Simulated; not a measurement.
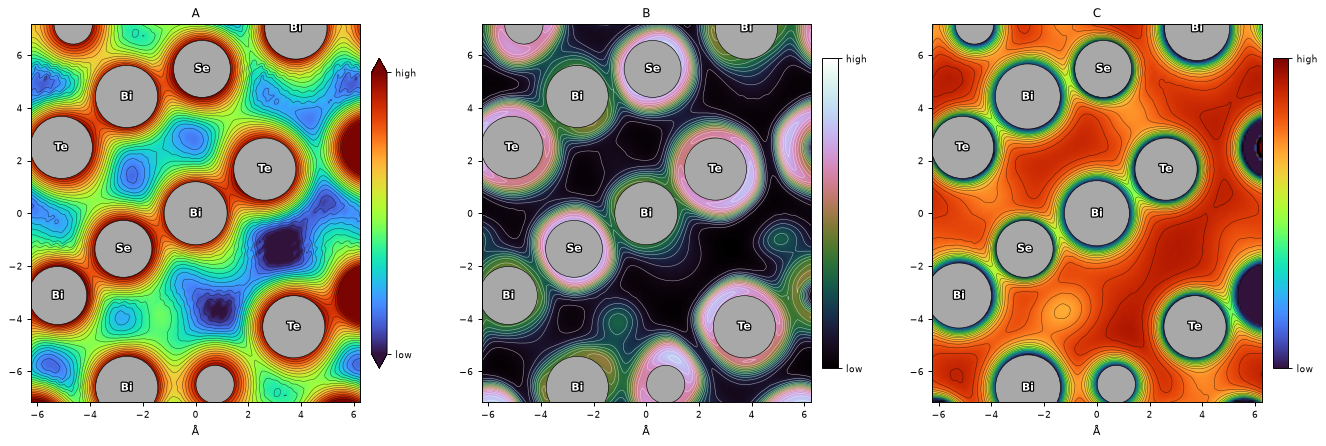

Bi₈Te₇Se₄ (cell with a defect): 3 fields on the (11̄0) plane of the calculation cell, with unlabelled colour scales. Grey discs cover the atomic cores.

Level of theory: DFT PBE, scalar-relativistic, plane waves, PAW.

```
Bi Te Se
1.0
    -8.70013    0.00000    0.00000
    -4.35006    7.53453    0.00000
    -4.35006    2.51151  -10.67426
Bi Te Se
8 7 4
Direct
  0.08308 0.61927 0.17847
  0.15116 0.10414 0.14055
  0.60118 0.54654 0.22040
  0.60133 0.13202 0.22051
  0.84884 0.39586 0.85945
  0.91692 0.88073 0.82153
  0.39867 0.36798 0.77949
  0.39882 0.95346 0.77960
  0.71480 0.71616 0.35288
  0.21158 0.21770 0.33411
  0.21135 0.73680 0.33416
  0.28520 0.78384 0.64712
  0.50000 0.25000 0.50000
  0.78865 0.76320 0.66584
  0.78842 0.28230 0.66589
  0.49170 0.01396 0.98056
  0.50830 0.48604 0.01944
  0.00018 0.99531 0.99996
  0.99982 0.50469 0.00004
```

Q: Match the panels to the quantities (electron localisation function, electrostatic potential energy of an electron and valence pseudo-density).

A: Panel A: valence pseudo-density. Panel B: electron localisation function. Panel C: electrostatic potential energy of an electron (low next to the atoms, rising into the space between them). From the grid: Bi–Se (3.06 Å): ρ is about 0.23 e/Å³ halfway; the ELF is about 0.35 at the midpoint. Bi–Te (3.11 Å): ρ is about 0.27 e/Å³ halfway; the ELF peaks at about 0.70 in the valence shell of Te, 1.3 Å from its nucleus, and drops to about 0.35 between the two atoms.

Time and hardware: the PBE relaxation behind this (19 atoms in its input) needed 3.5 min of wall time on 4 threads of AMD EPYC 9R05 (Zen 5), with a peak memory of 3.6 GiB. Command: `dft run input.yaml --threads 4 --pin off --max-ram 9216MiB --backend cpu --events-out ev --progress --plain --runs-dir out`. The host was shared with other jobs. The program was a development build.
